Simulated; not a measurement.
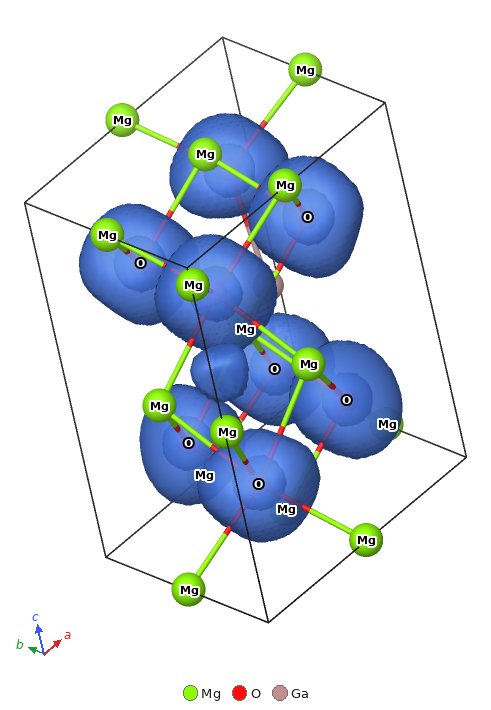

Figure. Mg₈GaO₈ (cell with a defect). Isosurface of the ELF at 0.7 (blue), seen slightly off an axis. Core shells and regions of very low density are left out. Sticks mark near contacts.

PAW files of the earlier set (soft_1); spin-polarised.

Theory: DFT PBE, scalar-relativistic, plane waves, PAW.

Core electrons are frozen (PAW), and the valence fields are smoothed inside the atomic spheres.

```cif
data_structure
_symmetry_space_group_name_H-M 'P 1'
_symmetry_Int_Tables_number 1
_cell_length_a 5.3245
_cell_length_b 5.3245
_cell_length_c 5.3245
_cell_angle_alpha 60.000
_cell_angle_beta 60.000
_cell_angle_gamma 60.000
_cell_volume 106.74
loop_
_atom_site_label
_atom_site_type_symbol
_atom_site_fract_x
_atom_site_fract_y
_atom_site_fract_z
_atom_site_occupancy
Mg1 Mg 0.02001 0.01986 0.93943 1
O1 O 0.25931 0.25963 0.22300 1
Mg2 Mg 0.02332 0.02342 0.52261 1
O2 O 0.25839 0.25837 0.76104 1
Mg3 Mg 0.00513 0.49801 0.99934 1
O3 O 0.29602 0.73348 0.23291 1
Mg4 Mg 0.02150 0.43555 0.52198 1
O4 O 0.25898 0.72244 0.75896 1
Mg5 Mg 0.49768 0.00483 0.00008 1
O5 O 0.73395 0.29682 0.23204 1
Mg6 Mg 0.43470 0.02191 0.52217 1
O6 O 0.72237 0.25879 0.75929 1
Mg7 Mg 0.49842 0.49841 0.99610 1
O7 O 0.73545 0.73488 0.23726 1
Mg8 Mg 0.49801 0.49766 0.50434 1
O8 O 0.73294 0.73328 0.80125 1
Ga1 Ga 0.87436 0.87556 0.38133 1
```

### Identify the bonds, lone pairs and shells in this picture.

The ELF exceeds this value in eight regions wrapped around O (the valence shell of each) and one pocket between the atoms, centred on no nucleus (multi-centre or interstitial), counted in one cell of 17 atoms. Any copies at cell faces, edges or corners count once. Along the contacts the grid gives the following. Mg–O (1.78 Å): the ELF peaks at about 0.80 in the valence shell of O, 0.6 Å from its nucleus, and is about 0.35 at the midpoint: a largely ionic contact. Ga–O (1.83 Å): the ELF peaks at about 0.75 in the valence shell of O, 0.5 Å from its nucleus, and is about 0.25 at the midpoint: no localised pair shows between them.

The PBE relaxation behind this (17 atoms in its input) took 1.7 min of wall time on one thread of Intel Xeon Platinum 8259CL (Skylake/Cascade Lake), with a peak memory of 0.54 GiB. Command: `dft run input.yaml --threads 1 --pin off --max-ram 3072MiB --backend cpu --events-out ev --progress --plain --runs-dir out`. The host was shared, and the program was a development build.
